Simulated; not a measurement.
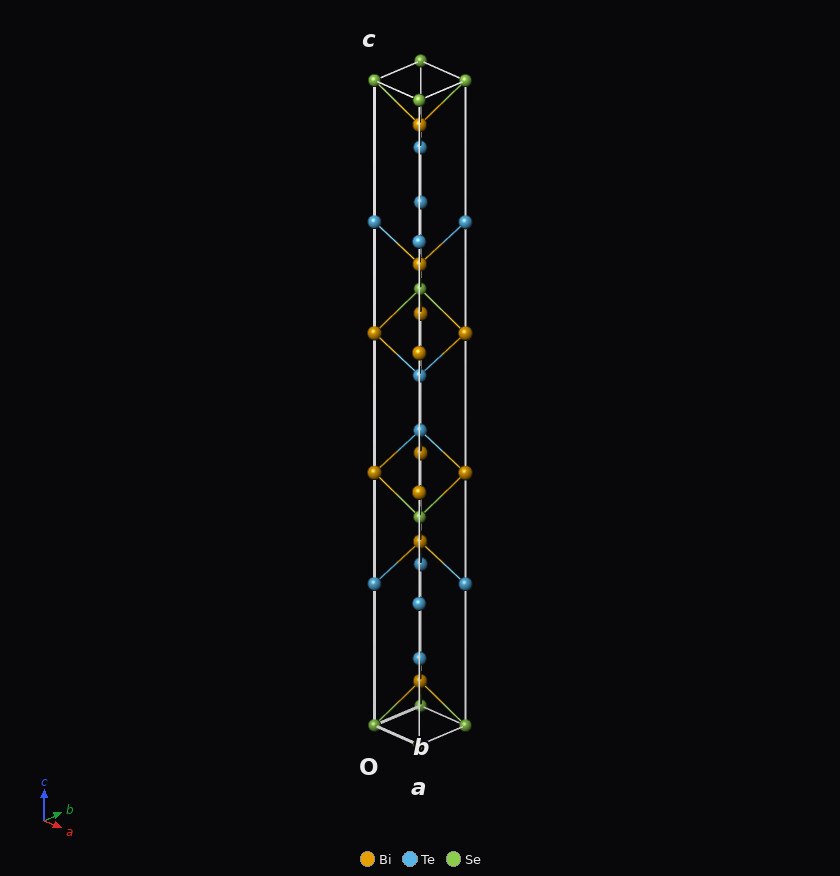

Crystal: Bi2Te2Se, coordinates from a relaxation with DFT PBE, scalar-relativistic, plane waves, PAW. One unit cell is drawn above. All values are computed from the atomic coordinates in the standard setting (tolerance 0.002 Å).

```yaml
crystal:
  lattice:
    - [4.35069, 0.00000, 0.00000]
    - [-2.17534, 3.76780, 0.00000]
    - [0.00000, 0.00000, 31.86324]
  atoms:
    - { symbol: Bi, position: [0.66667, 0.33333, 0.94148] }
    - { symbol: Bi, position: [0.66667, 0.33333, 0.72519] }
    - { symbol: Te, position: [0.33333, 0.66667, 0.88608] }
    - { symbol: Te, position: [0.00000, 0.00000, 0.78058] }
    - { symbol: Se, position: [0.00000, 0.00000, 0.00000] }
    - { symbol: Bi, position: [0.33333, 0.66667, 0.27481] }
    - { symbol: Bi, position: [0.33333, 0.66667, 0.05852] }
    - { symbol: Te, position: [0.00000, 0.00000, 0.21942] }
    - { symbol: Te, position: [0.66667, 0.33333, 0.11392] }
    - { symbol: Se, position: [0.66667, 0.33333, 0.33333] }
    - { symbol: Bi, position: [0.00000, 0.00000, 0.60814] }
    - { symbol: Bi, position: [0.00000, 0.00000, 0.39186] }
    - { symbol: Te, position: [0.66667, 0.33333, 0.55275] }
    - { symbol: Te, position: [0.33333, 0.66667, 0.44725] }
    - { symbol: Se, position: [0.33333, 0.66667, 0.66667] }
```

**What is its point group?**

-3m (D3d), order 12, trigonal system: one threefold axis, three twofold axes, three mirror planes, an inversion centre.

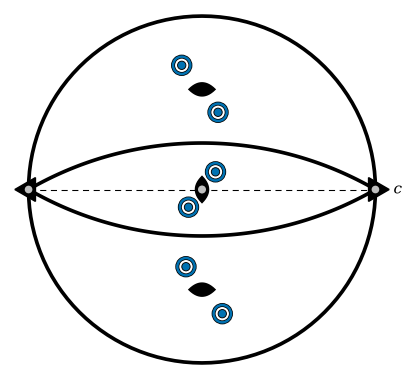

Stereographic projection: filled dots lie in the upper hemisphere, open rings in the lower; heavy lines are mirror planes (a heavy rim: a mirror in the plane of the page); lens, triangle, square and hexagon are 2-, 3-, 4- and 6-fold axes, a lens in an open square is −4, a triangle in an open hexagon −6; thin dashed diameters join the ends of axes that lie in the page; a small open circle marks inversion. The poles are one general form. The a axis points at the viewer.

**What does this class allow?**

Class -3m is centrosymmetric, so neither piezoelectric nor pyroelectric; it is not chiral. Its Laue class is -3m.

A run of the PBE cell relaxation behind this (5 atoms in its input) took 2.1 min of wall time on 2 threads of Arm Neoverse V2, with a peak memory of 0.88 GiB. The command was `dft run input.yaml --threads 2 --pin off --max-ram 5120MiB --backend cpu --events-out ev --progress --plain --runs-dir out`. The host was shared, and the program was a development build.
